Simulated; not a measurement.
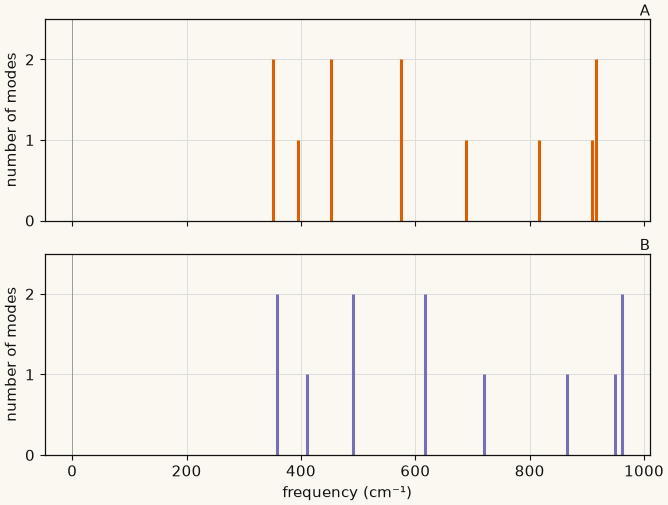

The figure compares two calculations of the zone-centre optical phonon frequencies (the three acoustic modes are left out). The first is for Be₃N₂, space group R3m (No. 160).

The given structure:
```
CELL_PARAMETERS angstrom
1.42612 0.82337 4.89002
-1.42612 0.82337 4.89002
0.00000 -1.64674 4.89002
ATOMIC_POSITIONS crystal
Be 0.85918 0.85918 0.85918
Be 0.31751 0.31751 0.31751
Be 0.08891 0.08891 0.08891
N 0.20410 0.20410 0.20410
N 0.70840 0.70840 0.70840
```

Computed with an electronic-structure code: harmonic phonon frequencies at the zone centre with atoms at rest in the given cell, without the long-range term of polar modes, the three translations left out, imaginary frequencies are negative; plane waves with PAW datasets, Γ-centred k mesh. Level: PBEsol, no spin polarisation.

| setting | value |
| --- | --- |
| wave cutoff | 420 eV |
| k mesh | 9×9×9 |
| occupations | fixed |
| volume relative to the relaxed cell | 1.02 |
| phonon method | linear response |

In the second, the cell is compressed by 3.9 % in volume, to 6.62 Å³/atom.

Which of A and B is the second calculation, and what did the change do?

Answer. B. The highest mode rises from 915.4 to 961.8 cm⁻¹ (+5.1 %) and the lowest optical mode rises from 351.3 to 358.0 cm⁻¹ (+1.9 %). The shift of the highest mode amounts to a Grüneisen parameter of 1.24.

For both, limits of the calculation: odd k mesh can miss points on the zone edge.

Of two timed runs behind this (PBEsol phonon), the shorter took 2.9 min of wall time and the longer 3 min, on one thread (processor not recorded). The program was a development build.
